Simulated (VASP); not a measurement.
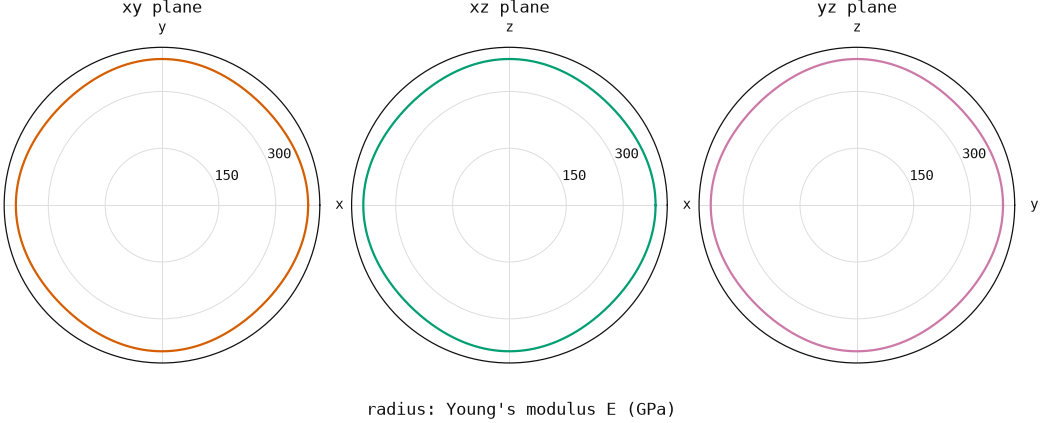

The figure shows the Young's modulus as a function of direction in the xy, xz and yz planes.

How it was computed, with VASP 6.6.1: plane-wave DFT, no spin polarisation; elastic constants in Voigt order on the axes of the given cell. Level: LDA.

For which of these solids was it computed?
A. NaCl, Fm-3m (No. 225), 20.4 Å³/atom
B. BaTiO₃, P4mm (No. 99), 12.4 Å³/atom
C. W, Im-3m (No. 229), 15.5 Å³/atom

C, W: E along x, y, z: 386, 386, 386 GPa. The others give: NaCl, E along x, y, z: 66.6, 66.6, 66.6 GPa; BaTiO₃, E along x, y, z: 258, 258, 134 GPa.

For BaTiO₃, limits of the calculation: imaginary modes.

Timing: 3 timed runs behind this took 5.3 to 17 min of wall time each, on one MPI rank of various Intel Xeon processors. The hosts were shared with other jobs, which can slow a run.
